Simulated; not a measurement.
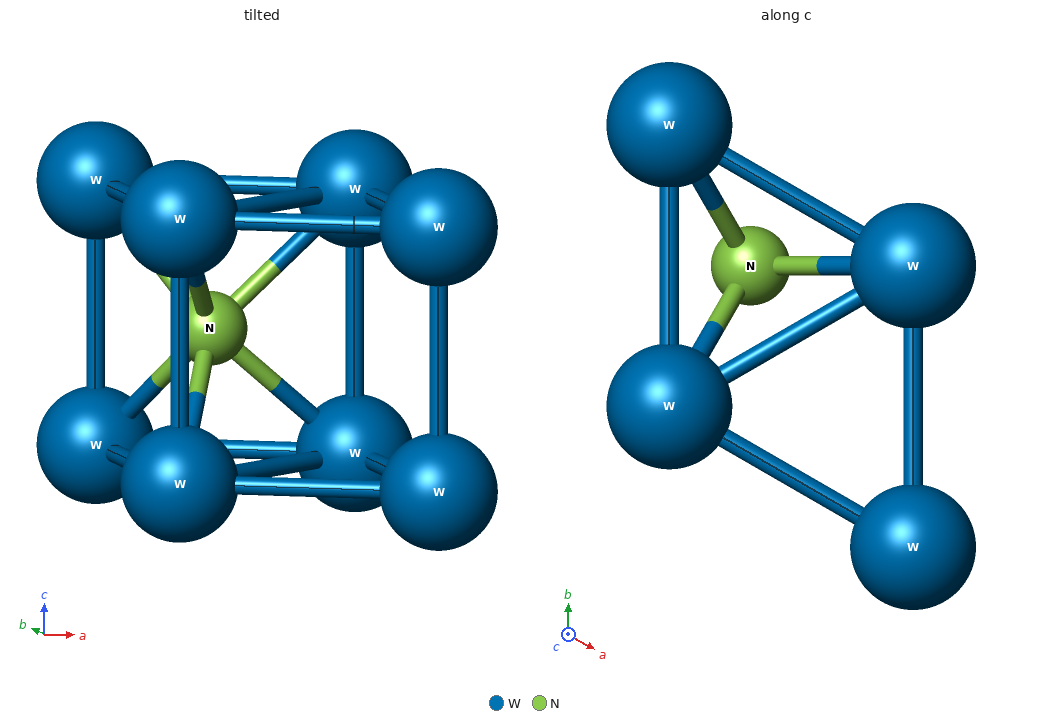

The image is a ball-and-stick drawing of a crystal, viewed slightly off an axis and along the c axis. Atoms at the boundary of the conventional unit cell (the box) are drawn once for each face, edge or corner they touch.

- The structure is one of WN.
- It belongs to space group P-6m2 (No. 187) and has a primitive hexagonal lattice.
- The structure is of the kind named tungsten carbide (WC) type.
- Counting shared atoms by their share gives 1 W, 1 N, or 2 atoms.
- W is linked to eight W and six N. The neighbours of N are six W in a trigonal prismatic arrangement.
- The bonds build a three-dimensional framework.

It goes back to a structure as deposited in the Crystallography Open Database, with elements exchanged, so it need not be a known form of the compound. The geometry was optimised with DFT PBE, scalar-relativistic, plane waves, PAW.

Run time: the PBE cell relaxation behind this (2 atoms in its input) needed 51 s of wall time on one thread of Intel Xeon Platinum 8259CL (Skylake/Cascade Lake), with a peak memory of 0.47 GiB. The host was shared, and the program was a development build.
